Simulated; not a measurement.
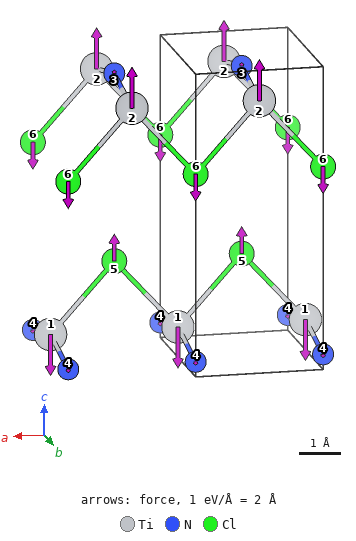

Starting geometry of crystalline TiNCl (built on the measured structure type) with the computed forces as purple arrows. A ball-and-stick model of the cell of the calculation, repeated 2 × 1 × 1 with one cell outlined, seen from a free direction.

Computed with DFT, PBE-D3(BJ), plane waves, PAW.

Input file:
```yaml
crystal:
  lattice:
    - [3.258, 0.0, 0.0]
    - [0.0, 3.937, 0.0]
    - [0.0, 0.0, 7.803]
  atoms:
    - { symbol: Ti, position: [0.0, 0.5, 0.1] }
    - { symbol: Ti, position: [0.5, 0.0, 0.9] }
    - { symbol: "N", position: [0.5, 0.5, 0.95] }
    - { symbol: "N", position: [0.0, 0.0, 0.05] }
    - { symbol: Cl, position: [0.5, 0.5, 0.33] }
    - { symbol: Cl, position: [0.0, 0.0, 0.67] }
kpoints:
  mp_grid: { grid: [8, 6, 4] }
hamiltonian:
  xc: pbe
  dispersion: d3bj
scf:
  occupations: { method: fermi_dirac, width: 0.02 }
relax:
  f_tol: 0.005
  cell: {}
```

Command:
```bash
dft run input.yaml --threads 2 --pin off --max-ram 18432MiB --backend cpu --events-out ev --progress --plain --runs-dir out
```

Q: Is this structure relaxed? If not, where do the atoms go?

A: It isn't relaxed: the largest force vector, on Ti atoms, is 0.54 eV/Å. The final displacements follow the starting forces only in part (cosine between the two patterns 0.73). The largest moves relative to the cell, 0.034 Å, are those of Cl5 and Cl6. Cl6 goes along −c. Largest moves by element: Cl 0.034 Å, Ti 0.008 Å, N 0.001 Å. The volume changes by −0.8 %, with a 3.258 → 3.249 Å (−0.3 %), b 3.937 → 3.930 Å (−0.2 %), c 7.803 → 7.773 Å (−0.4 %). Some distances before and after: Ti1–Cl5 2.424 → 2.447 Å, Ti1–Ti2 2.994 → 2.978 Å, Ti1–N3 2.006 → 1.994 Å, Ti1–N4 2.007 → 2.002 Å. The space group stays Pmmn (No. 59). After 4 accepted moves (5 points after the start) the energy has fallen by 2.8 meV per atom. The largest force component goes from 0.54 to 0.00068 eV/Å. The pressure goes from −0.25 to −0.02 GPa. The SCF was repeated once at an unchanged geometry on a basis and grid sized afresh for the cell, which shifted the energy by 0.2 meV per atom at most. Cost: 28 s on 2 threads of AMD EPYC 7R13 Processor (Zen 3), on a shared host, peak memory 0.61 GiB.
